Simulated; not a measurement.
Input file:

```
crystal:
  lattice:
    - [0.0, 2.7017482125, 2.7017482125]
    - [2.7017482125, 0.0, 2.7017482125]
    - [2.7017482125, 2.7017482125, 0.0]
  atoms:
    - { symbol: Al, position: [0.0, 0.0, 0.0] }
    - { symbol: As, position: [0.75, 0.75, 0.75] }
basis:
  ecutwfc: 420
kpoints:
  mp_grid: { grid: [10, 10, 10] }
hamiltonian:
  xc: lda
scf:
  occupations: { method: fixed }
output:
  forces: true
  stress: true
  eigenvalues: true
  write_density: true
  write_potential: true
  elf: true
  volumetric_format: npy
relax:
  adjacent_minimum: "off"
  f_tol: 0.001
  max_steps: 60
  cell: { stress_tol: 0.02, p_target: 12.0 }
```

Command:

```sh
dft run input.yaml --threads 1 --pin off --max-ram 1228MiB --backend cpu --events-out ev --progress --plain --runs-dir out
```

Below, planes, directions and counts refer to the conventional cell (a = 5.40 Å, b = 5.40 Å, c = 5.40 Å, α = 90.00°, β = 90.00°, γ = 90.00°).

Space group F-43m; computed pressure about 12 GPa in this cell.

Method: DFT LDA, scalar-relativistic, plane waves, PAW.

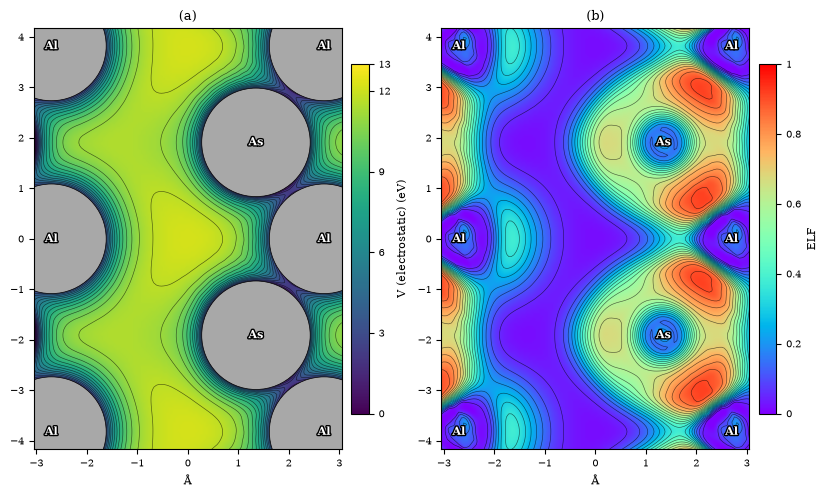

AlAs. (a) electrostatic potential (local pseudopotential plus Hartree) felt by an electron; (b) ELF on the (011) plane of the conventional cell. Grey discs cover the atomic cores in the potential map.

Core electrons are frozen (PAW), and the valence fields are smoothed inside the atomic spheres.

Q: Interpret the plot.

A:
- The plane passes through Al and As nuclei.
- Al–As (2.34 Å): the ELF peaks at about 0.90 between the atoms (localised, covalent bonding).
- Outside the cores the potential energy rises away from the atoms and is highest about 2.3 Å from the nearest atoms; its zero is arbitrary.

Q: Does the calculation give a band gap?

A: It is gapped, with a Kohn–Sham gap of 1.1 eV at the computed k-points (the band edges may lie off the mesh, which would make the gap smaller).

Run time: a run of the LDA cell relaxation behind this (2 atoms in its input) took 1.8 s of wall time on one thread of AMD EPYC 9R45 (Zen 5), with a peak memory of 0.38 GiB. The host was shared with other jobs. The program was a development build.
